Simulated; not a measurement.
Single-point calculation of GeSe$_{2}$

- system: GeSe$_{2}$ (12 atoms in the cell)
- method: DFT PBE, scalar-relativistic, plane waves, PAW, no spin polarisation

The structure derives from a Materials Project entry. It belongs to a series of runs on one base structure; here: band edges sought over the zone. Figures and captions count atoms from 1; the log counts them from 0 in places.

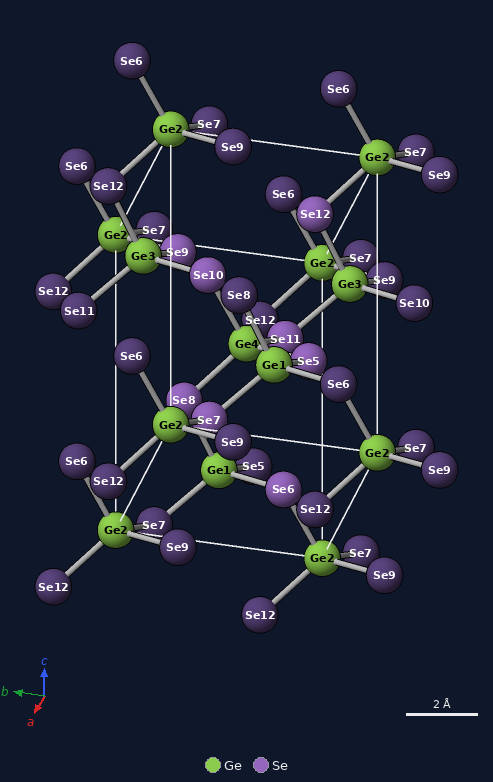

**Figure 1.** The structure as given in the input (ball-and-stick view of the cell of the calculation, seen at an oblique angle; neighbours outside the cell are drawn fainter; atoms are numbered from 1 in the order of the input). Near neighbours in the crystal (not all of them lie inside the picture): Ge has 4 Se at 2.40 Å; Se has 2 Ge at 2.40 Å.

**Input file**
```yaml
crystal:
  lattice:
    - [6.0424239669, 0.0, 0.0]
    - [0.0, 6.0424239669, 0.0]
    - [0.0, 0.0, 9.7028459313]
  atoms:
    - { symbol: Ge, position: [0.0, 0.5, 0.25] }
    - { symbol: Ge, position: [0.0, 0.0, 0.0] }
    - { symbol: Ge, position: [0.5, 0.0, 0.75] }
    - { symbol: Ge, position: [0.5, 0.5, 0.5] }
    - { symbol: Se, position: [0.25, 0.2650250775, 0.375] }
    - { symbol: Se, position: [0.7650250775, 0.25, 0.125] }
    - { symbol: Se, position: [0.2349749225, 0.75, 0.125] }
    - { symbol: Se, position: [0.75, 0.7349749225, 0.375] }
    - { symbol: Se, position: [0.75, 0.7650250775, 0.875] }
    - { symbol: Se, position: [0.2650250775, 0.75, 0.625] }
    - { symbol: Se, position: [0.7349749225, 0.25, 0.625] }
    - { symbol: Se, position: [0.25, 0.2349749225, 0.875] }
basis:
  ecutwfc: 420
kpoints:
  mp_grid: { grid: [6, 6, 4] }
  band_path: { path: [VBM, CBM], npoints: 2 }
hamiltonian:
  xc: pbe
scf:
  occupations: { method: gaussian, width: 0.02 }
output:
  forces: true
  stress: true
  eigenvalues: true
checkpoint:
  read: start.run
  write: ck
  compress: false
  write_wavefunctions: false
  write_every: 100000
```

Run on 1 thread of Intel Xeon (Granite Rapids), 32 GiB of memory available, shared host.

Launch command:
```bash
dft run input.yaml --threads 1 --pin off --max-ram 2560MiB --backend cpu --events-out ev --progress --plain --runs-dir out
```

**Output**
```
Engine: dft, x86_64-unknown-linux-gnu
Pseudopotentials: kind: paw
Pseudopotential: Ge, paw, valence charge 14, recommended cutoff 420 eV (normal), Ge.paw
Pseudopotential: Se, paw, valence charge 16, recommended cutoff 420 eV (normal), Se.paw
Functional definition: PBE
  parameter kappa = 0.804
  parameter beta = 0.06672455060314922
  exchange = pbe_x(kappa = kappa, mu = beta*pi^2/3)
  correlation = pbe_c(beta = beta)
Crystal: 12 atoms, lattice volume = 354.260 Å³
Basis set: ecut = 420 eV, 6917 PW (Γ), exchange–correlation on 90×90×144 points (8 copies of the dense FFT grid, shifted against one another)
Bands: 111, of which v1, the nominal top of the filled ones, is band 92 counted from 1 (91 counted from 0)
Symmetry: 16 space group operations
Space group: I-42d (ITA 122), of the structure as read, at distance tolerance 7.1e-5 Å
k-points: 30 of 144 (time reversal used)
Non-local potential: Ge, projectors of the file, l = 0: 2, l = 1: 2, l = 2: 3, l = 3: 1
Non-local potential: Se, projectors of the file, l = 0: 2, l = 1: 2, l = 2: 3, l = 3: 1
PAW form: soft (Blöchl's): semilocal exchange-correlation on the pseudo side does not see the compensation charge
PAW one-centre angular grid: Ge, 590 points (default); XC on 64 Gauss nodes
PAW one-centre angular grid: Se, 590 points (default); XC on 64 Gauss nodes
Initial density: read from a saved state, or passed on in memory by an earlier SCF of this step, an earlier step, the calling program or the single point that the run made first
Stability of the state it starts from, as read at its close in the unpolarized treatment: not read negative (Ritz values of 1 − χ₀K, real part plus size of imaginary part, from 0.97 to 1.4, by its mixing steps under the symmetry group of the SCF that read it)
Initial wavefunctions: pseudopotential atomic-orbital guess
Functional: x = pbe(κ = 0.804, μ = 0.2195149727645171), c = pbe(β = 0.06672455060314922)
iter 1 solved again at ethr=7.99e-8 eV; its pass at ethr=3.10e-3 eV (dr2=1.47e-4 eV) is discarded
SCF iter   1: F=—  HF=-60935.661852 eV  |F-HF|=—  |Δ(HF+E_count)|=         —  Δρ=2.96e-6  dr2=3.92e-8  ethr=7.99e-8  ⟨swp⟩=3.2  Hψ=20080  notcnv=0
eigensolver tolerance schedule: the retry pair's looser diagonalisation over-reported the residual by 3749.64 of it (diagonalisation noise at 0.11 of the residual, at the tolerance the schedule requests for it); recorded, not acted on — ethr = c·dr2/N_el stays at c = 1.0e-1
preconditioner: auto → Resta (q_TF=auto, 2.446 Å⁻¹)  ε∞=3.5  [insulator: Δε(μ)=1.629 eV  Ē_g=9.925 eV  σ=0.020 eV  W_gap=1.00  n_scr=98 (ndim 8)  ℏωp=15.8 eV  f_vac=0.168  D(μ)=0.00/eV (n_scr^D=0)  ε∞_Penn≈3.5]
SCF iter   2: F=—  HF=-60935.661862 eV  |F-HF|=—  |Δ(HF+E_count)|=   9.08e-6  Δρ=2.01e-6  dr2=1.95e-8  ethr=2.13e-11  ⟨swp⟩=6.7  Hψ=13831  notcnv=0
SCF iter   3: F=-60935.661862 eV  HF=-60935.661862 eV  |F-HF|=6.78e-9  |Δ(HF+E_count)|=   3.75e-8  Δρ=8.23e-7  dr2=4.19e-9  ethr=1.06e-11  ⟨swp⟩=2.0  Hψ=9576  notcnv=0
SCF 1 converged in 3 iterations: F = -60935.661862 eV  dr2 = 4.19e-9
  greatest PAW one-centre occupation: 1.000 electrons in one spin orbital (limit 2), on the Se atom at site 9 (counted from 0), in its partial waves of l = 2
NSCF: frozen V_eff on 40 k-points
NSCF: frozen V_eff on 40 k-points
NSCF: frozen V_eff on 40 k-points
NSCF: frozen V_eff on 18 k-points
NSCF: frozen V_eff on 13 k-points
NSCF: frozen V_eff on 12 k-points
NSCF: frozen V_eff on 13 k-points
NSCF: frozen V_eff on 13 k-points
NSCF: frozen V_eff on 8 k-points
NSCF: frozen V_eff on 2 k-points
NSCF: frozen V_eff on 3 k-points
SCF converged after 3 iterations
Free energy (F): -60935.661862 eV
Harris-Foulkes:  -60935.661862 eV  (|F-HF|=6.78e-9)
Internal energy: -60935.661862 eV  (E = F + TS)
E sigma→0 (E₀):  -60935.661862 eV
Fermi energy:    5.747479 eV
--- Per-component energies (eV) ---
  E_band       = -4169.826028
  E_kinetic    = 1382.077484
  E_local      = -33444.184409  (includes V_loc(G=0)·N_el)
  E_nonlocal   = -3086.414919
  E_hartree    = 15760.294189
  E_xc         = -1129.354502
  E_vxc        = -1034.679141  (∫ρ·V_xc dr)
  E_paw        = -23374.122899  (= ΣΔE_a)
  E_vpaw       = 492.784019  (= ΣTr[D̂ρ^β])
  E_aug_tail   = -0.003367  (compensation charges beyond the density's cutoff)
  E_ewald      = -17043.953439
  E_smearing   = -0.000000  (= −TS)
  E_closure    = 0.000000  (closes the sum)
  Σ components = -60935.661862   (vs F -60935.661862, Δ=0.00e0)
--- Forces (eV/Å), atoms counted from 1 ---
  atom   1  Ge     0.00000000    -0.00000000    -0.00000000
  atom   2  Ge     0.00000000    -0.00000000     0.00000000
  atom   3  Ge     0.00000000    -0.00000000    -0.00000000
  atom   4  Ge     0.00000000     0.00000000     0.00000000
  atom   5  Se     0.00000000     0.00362064    -0.00000000
  atom   6  Se     0.00362064     0.00000000     0.00000000
  atom   7  Se    -0.00362064     0.00000000    -0.00000000
  atom   8  Se     0.00000000    -0.00362064     0.00000000
  atom   9  Se     0.00000000     0.00362064    -0.00000000
  atom  10  Se     0.00362064     0.00000000     0.00000000
  atom  11  Se    -0.00362064     0.00000000    -0.00000000
  atom  12  Se     0.00000000    -0.00362064     0.00000000
  max |Σ_I F_I| component: 4.12e-17 eV/Å
--- Stress (GPa, compression-positive) ---
        0.026821       0.000000       0.000000
        0.000000       0.026821      -0.000000
        0.000000      -0.000000      -0.043260
  P = ⅓ Tr σ = 0.0035 GPa (0.035 kbar)
--- Band table (eV; the first three rows and the last of 30) ---
  k-point 0: bands = ["-42.0951", "-42.0950", "-42.0950", "-42.0949", "-42.0949", "-42.0949", "-42.0949", "-42.0947", "-42.0943", "-42.0941", "-42.0941", "-42.0940", "-42.0940", "-42.0940", "-42.0939", "-42.0939", "-41.9444", "-41.9442", "-41.9442", "-41.9442", "-41.9442", "-41.9442", "-41.9442", "-41.9441", "-41.8886", "-41.8886", "-41.8886", "-41.8885", "-41.8885", "-41.8885", "-41.8885", "-41.8885", "-41.8573", "-41.8573", "-41.8573", "-41.8573", "-41.8573", "-41.8573", "-41.8573", "-41.8573", "-19.7151", "-19.7098", "-19.7098", "-19.7085", "-19.7085", "-19.7073", "-19.7073", "-19.7048", "-19.6960", "-19.6960", "-19.6946", "-19.6946", "-19.6782", "-19.6771", "-19.6771", "-19.6765", "-19.6749", "-19.6740", "-19.6740", "-19.6723", "-8.9027", "-8.0742", "-8.0742", "-7.1852", "-7.1852", "-7.1340", "-7.1340", "-6.7902", "-3.9111", "-2.4470", "-2.4470", "-0.8700", "0.6640", "0.6640", "1.3713", "1.3713", "1.4882", "1.8647", "2.8005", "2.8005", "2.9273", "2.9273", "3.1704", "3.1704", "3.2610", "3.2610", "3.3298", "4.5642", "4.5642", "4.5886", "4.5886", "4.9330", "6.5621", "6.5621", "6.6066", "7.4167", "7.7196", "7.9692", "7.9692", "9.3035", "9.3035", "9.4843", "9.4843", "9.8674", "11.4928", "11.5715", "11.5715", "11.6850", "11.6850", "11.7269", "11.7269"]
  k-point 1: bands = ["-42.0951", "-42.0950", "-42.0949", "-42.0949", "-42.0949", "-42.0949", "-42.0949", "-42.0948", "-42.0943", "-42.0941", "-42.0940", "-42.0940", "-42.0940", "-42.0940", "-42.0939", "-42.0939", "-41.9443", "-41.9443", "-41.9442", "-41.9442", "-41.9442", "-41.9442", "-41.9442", "-41.9441", "-41.8886", "-41.8886", "-41.8886", "-41.8885", "-41.8885", "-41.8885", "-41.8885", "-41.8885", "-41.8573", "-41.8573", "-41.8573", "-41.8573", "-41.8573", "-41.8573", "-41.8573", "-41.8573", "-19.7147", "-19.7118", "-19.7083", "-19.7083", "-19.7079", "-19.7075", "-19.7075", "-19.7051", "-19.6958", "-19.6958", "-19.6948", "-19.6948", "-19.6782", "-19.6777", "-19.6763", "-19.6763", "-19.6751", "-19.6748", "-19.6732", "-19.6724", "-8.8472", "-8.4203", "-7.6727", "-7.1778", "-7.1778", "-7.1416", "-7.1416", "-6.9272", "-3.7669", "-2.9445", "-1.9446", "-1.0503", "0.7448", "0.7448", "1.2321", "1.2321", "1.7070", "1.9501", "2.5085", "2.6684", "3.0472", "3.0472", "3.1513", "3.2676", "3.2676", "3.2802", "3.4761", "4.5056", "4.5056", "4.5311", "4.5311", "4.6091", "6.6216", "6.7929", "6.8180", "7.3538", "7.9453", "8.2034", "8.2034", "9.1053", "9.1598", "9.1598", "9.5248", "9.5918", "11.4837", "11.4837", "11.5026", "11.5269", "11.5269", "11.7491", "11.9427"]
  k-point 2: bands = ["-42.0951", "-42.0951", "-42.0949", "-42.0949", "-42.0949", "-42.0949", "-42.0948", "-42.0948", "-42.0942", "-42.0942", "-42.0940", "-42.0940", "-42.0939", "-42.0939", "-42.0939", "-42.0939", "-41.9443", "-41.9443", "-41.9442", "-41.9442", "-41.9442", "-41.9442", "-41.9442", "-41.9442", "-41.8886", "-41.8886", "-41.8886", "-41.8886", "-41.8885", "-41.8885", "-41.8885", "-41.8885", "-41.8573", "-41.8573", "-41.8573", "-41.8573", "-41.8573", "-41.8573", "-41.8573", "-41.8573", "-19.7135", "-19.7135", "-19.7079", "-19.7079", "-19.7079", "-19.7079", "-19.7062", "-19.7062", "-19.6953", "-19.6953", "-19.6953", "-19.6953", "-19.6780", "-19.6780", "-19.6756", "-19.6756", "-19.6756", "-19.6756", "-19.6727", "-19.6727", "-8.6835", "-8.6835", "-7.2627", "-7.2627", "-7.1598", "-7.1598", "-7.1598", "-7.1598", "-3.4068", "-3.4068", "-1.4598", "-1.4598", "0.9627", "0.9627", "0.9627", "0.9627", "2.1852", "2.1852", "2.1943", "2.1943", "3.1918", "3.1918", "3.2204", "3.2204", "3.2204", "3.2204", "4.0165", "4.0165", "4.4581", "4.4581", "4.4581", "4.4581", "6.8501", "6.8501", "7.1495", "7.1495", "8.4979", "8.4979", "8.7229", "8.7229", "8.7229", "8.7229", "9.4112", "9.4112", "11.3971", "11.3971", "11.3971", "11.3971", "11.6234", "11.6234", "11.9679"]
  k-point 29: bands = ["-42.0950", "-42.0950", "-42.0950", "-42.0950", "-42.0948", "-42.0948", "-42.0948", "-42.0948", "-42.0941", "-42.0941", "-42.0941", "-42.0941", "-42.0940", "-42.0940", "-42.0940", "-42.0940", "-41.9442", "-41.9442", "-41.9442", "-41.9442", "-41.9442", "-41.9442", "-41.9442", "-41.9442", "-41.8885", "-41.8885", "-41.8885", "-41.8885", "-41.8885", "-41.8885", "-41.8885", "-41.8885", "-41.8574", "-41.8574", "-41.8574", "-41.8574", "-41.8572", "-41.8572", "-41.8572", "-41.8572", "-19.7122", "-19.7122", "-19.7122", "-19.7122", "-19.7017", "-19.7017", "-19.7017", "-19.7017", "-19.6999", "-19.6999", "-19.6999", "-19.6999", "-19.6765", "-19.6765", "-19.6765", "-19.6765", "-19.6738", "-19.6738", "-19.6738", "-19.6738", "-8.0740", "-8.0740", "-8.0740", "-8.0740", "-7.1515", "-7.1515", "-7.1515", "-7.1515", "-2.5375", "-2.5375", "-2.5375", "-2.5375", "1.0816", "1.0816", "1.0816", "1.0816", "2.5865", "2.5865", "2.5865", "2.5865", "2.5878", "2.5878", "2.5878", "2.5878", "4.3487", "4.3487", "4.3487", "4.3487", "4.3794", "4.3794", "4.3794", "4.3794", "6.9527", "6.9527", "6.9527", "6.9527", "8.6409", "8.6409", "8.6409", "8.6409", "9.8553", "9.8553", "9.8553", "9.8553", "10.1010", "10.1010", "10.1010", "10.1010", "12.8378", "12.8378", "12.8378"]
```

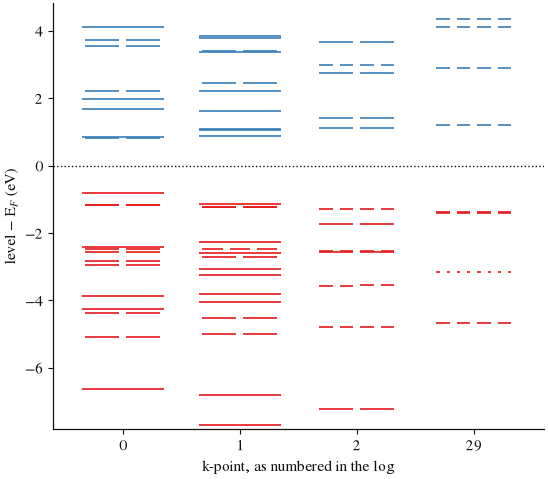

**Figure 2.** Kohn–Sham levels near the Fermi level (dotted) at the few k-points that the log prints; levels within 0.02 eV of each other stand side by side. Among these points the highest filled and lowest empty levels are 1.63 eV apart, which is the gap on the mesh.

**Results in brief**

```csv
quantity,value
outcome,converged
space group (tolerance 0.01 Å),I-42d (122)
electrons treated,184
free energy,−60935.6619 eV
Fermi energy,5.747 eV
gap on the k-point mesh,1.63 eV
gap on the band path,1.61 eV
pressure,0.00 GPa
largest force (length of the vector),0.004 eV/Å
wall time,3.6 min
peak memory,1.1 GiB
```
